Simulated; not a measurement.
System: CH on a slab of content HfS₂.

Structure:
```xyz
6
Lattice="3.6059 0.0000 0.0000 -1.8029 3.1228 0.0000 0.0000 0.0000 25.6832" Properties=species:S:1:pos:R:3 pbc="T T T"
S     1.8030    1.0409    8.5001
Hf    0.0000    0.0000    9.9563
S     0.0000    2.0819   11.4128
S     1.8030    1.0409   14.2901
Hf    0.0000    0.0000   15.7474
S     0.0000    2.0819   17.2077
```

Input of one of the runs behind the figure:
```
crystal:
  lattice:
    - [3.6058628225, 0.0, 0.0]
    - [-1.8029314112, 3.1227688068, 0.0]
    - [0.0, 0.0, 28.7832103433]
  atoms:
    - { symbol: S, position: [0.6666666667, 0.3333333333, 0.2953110476] }
    - { symbol: Hf, position: [0.0, 0.0, 0.3459103836] }
    - { symbol: S, position: [0.3333333333, 0.6666666667, 0.3965097197] }
    - { symbol: S, position: [0.6666666667, 0.3333333333, 0.4964728502] }
    - { symbol: Hf, position: [0.0, 0.0, 0.5471047077] }
    - { symbol: S, position: [0.3333333333, 0.6666666667, 0.5978436942] }
    - { symbol: C, position: [0.6666666667, 0.3333333333, 0.5964539952], spin: 1.0 }
    - { symbol: H, position: [0.6666666667, 0.3333333333, 0.634670719] }
basis:
  ecutwfc: 420
kpoints:
  mp_grid: { grid: [9, 9, 1] }
hamiltonian:
  xc: pbe
  dispersion: d3bj
scf:
  occupations: { method: gaussian, width: 0.05 }
output:
  forces: true
  eigenvalues: true
  populations: true
  write_density: true
  write_potential: true
  elf: true
  volumetric_format: npy
magnetization:
  spin_polarized: true
relax:
  adjacent_minimum: "off"
  f_tol: 0.03
  max_steps: 70
  constraints: [{ sites: [0, 1, 2] }]
efield:
  axis: 3
  dipole_correction: true
  ramp_width: 0.04
```

Launched with:
```bash
dft run input.yaml --threads 1 --pin off --max-ram 2560MiB --backend cpu --events-out ev --progress --plain --runs-dir out
```

Calculation: adsorption at several starting sites on a slab cut from the named crystal, one adsorbate a surface cell, the lower planes held, the adsorption energy counts from the clean slab and the free, spin-polarised adsorbate, negative where bound, plane waves with PAW datasets, Γ-centred k mesh. Level: PBE with D3(BJ), collinear spin.

crystal formula HfS2; crystal space group number 164; Miller index h 0; Miller index k 0; Miller index l 1; top plane S; bottom plane S; planes 6; surface cell (1, 1); slab thickness as cut 8.68 Å; vacuum 17 Å; surface area 11.26 Å²; wave cutoff 420 eV; k mesh 9×9×1; occupations Gaussian; smearing width 0.05 eV; boundary dipole corrected; adsorbate CH.

Sites are named by a rule of distances and placed in fractions of the cell vectors a and b; the slab's top layers relax too; key: 1 = top site at (0.33, 0.67); 2 = hollow site at (0.67, 0.33); 3 = bridge site at (0.83, 0.67).

What does the calculation give for the adsorption energy of each starting site?

Among these starts the lowest is no. 3, at −3.014 eV; the next, no. 2, is 0.772 eV higher. In rising order: no. 3 (−3.014), no. 2 (−2.242), no. 1 (−1.594), in eV. The height over highest slab atom, in Å, is 1.572 for no. 1, −0.081 for no. 2 and 0.422 for no. 3. The lateral move, in Å, is 0.00 for no. 1, 0.00 for no. 2 and 0.21 for no. 3. The dipole change, in e Å, is 0.115 for no. 1, 0.145 for no. 2 and 0.130 for no. 3.

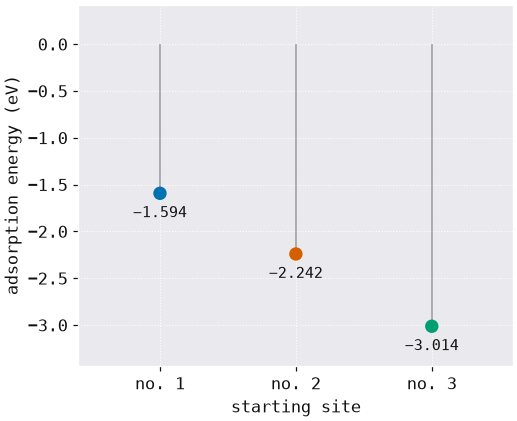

Keep in mind: odd k mesh can miss points on the zone edge; starting moments lost; xc potential rough in thin density.

Run times: 4 timed runs behind this (PBE+D3(BJ) relaxation; inputs of 6 to 8 atoms) needed 48 s to 17 min of wall time each, on one thread of AMD EPYC 7R43 (Zen 3) or Intel Xeon Platinum 8259CL (Skylake/Cascade Lake). The hosts were shared with other jobs. The program was a development build.
